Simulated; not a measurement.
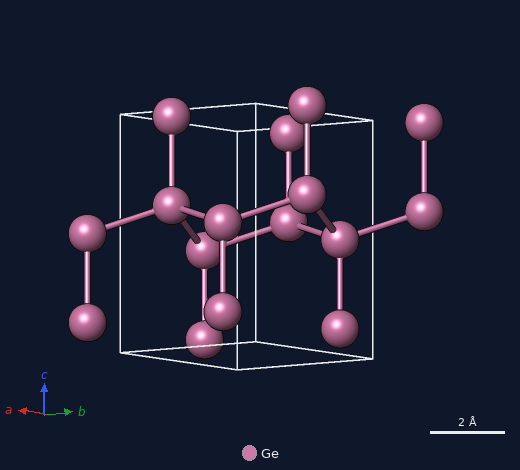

Reference structure: crystalline Ge (set up in P6_3/mmc). A ball-and-stick model of the cell of the calculation, repeated 2 × 2 × 1 with one cell outlined, seen from a free direction.

Computed with DFT r2SCAN, scalar-relativistic, plane waves, PAW. Set-up: plane-wave cutoff 500 eV; k-point mesh 12 × 12 × 6; occupations gaussian; no spin polarisation. Smearing widths differ between the runs.

Now this is done to it. Every germanium atom is replaced by lead, which gives Pb. Cell and atoms are relaxed again (to zero pressure within 0.1 GPa, forces under 0.01 eV/Å).

Q: What is the effect?

A: The volume per atom goes from 22.82 to 41.95 Å³. Cell: a = b 3.996 → 4.906 Å (+22.8 %), c 6.603 → 8.051 Å (+21.9 %). Volume +83.8 %. The space group stays P6_3/mmc (No. 194).

The changed structure in the same view:

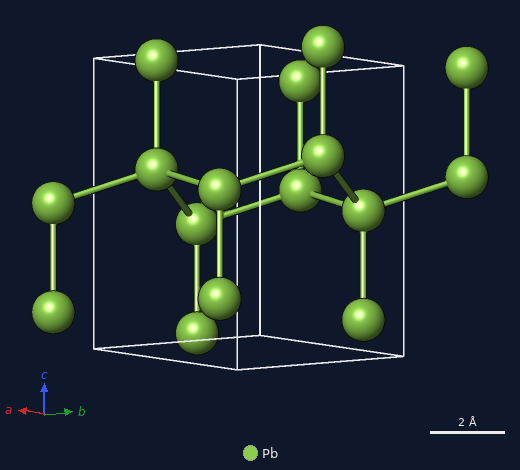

Run times: of two of the runs behind this (r2SCAN cell relaxation; inputs of 4 atoms), the shorter needed 56 s of wall time and the longer 2.7 min, on one thread of Arm Neoverse V2 or Intel Xeon 6975P-C (Granite Rapids). The hosts were shared, so the times are rough. The program was a development build.
